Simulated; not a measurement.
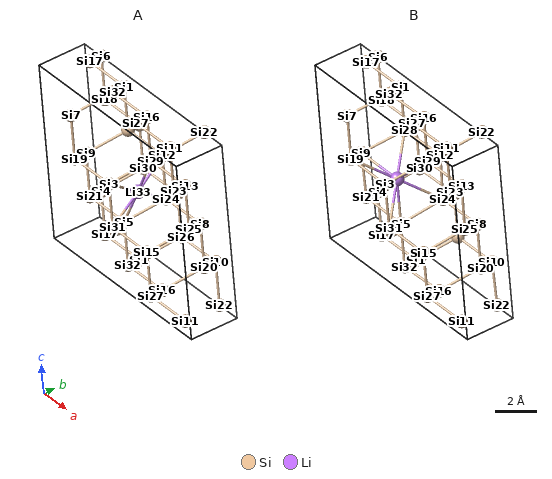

Two geometries of a defect cell of composition LiSi₃₂, drawn at one scale. One is the start of a relaxation, the other its converged end. Style: ball-and-stick. Shown: the cell of the calculation (origin shifted), slightly off an axis.

Theory: DFT PBE, scalar-relativistic, plane waves, PAW. (plane-wave cutoff 420 eV; k-point mesh 2 × 2 × 2; occupations gaussian; smearing width 0.02 eV; mesh shifted by (0.5, 0.5, 0.5); collinear spin; atoms relaxed in a fixed cell; force threshold 0.02 eV/Å; at most 60 steps)

**Which geometry has the lower energy?**

Structure B is the relaxed one. Case: Li interstitial, charge +0, atoms relaxed. The atom that moves furthest is the Li atom (1.13 Å roughly along −a). Largest moves by element: Li 1.13 Å, Si 0.10 Å. The lattice vectors keep their values. Near-neighbour distances that change, for instance: Li–Si 3.529 → 2.453 Å, Li–Si 3.606 → 2.748 Å, Li–Si 3.519 → 2.748 Å, Li–Si 3.478 → 2.748 Å. New near contacts form: Li–Si (3.53 → 2.45 Å). Among the angles between lasting bonds that change: Si–Li–Si 177.0° → 125.3°, Si–Li–Si 176.0° → 125.3°, Si–Li–Si 174.0° → 125.3°. The energy falls by 1.020 eV per cell of the calculation in 8 accepted moves (9 points after the start). Largest force component: 1.7 eV/Å at the start, 0.0048 eV/Å at the end. 1 step only repeated the SCF at the same geometry. The run took 120 s on 4 threads of Intel(R) Xeon(R) 6975P-C (Granite Rapids), on a shared host, peak memory 1.8 GiB.
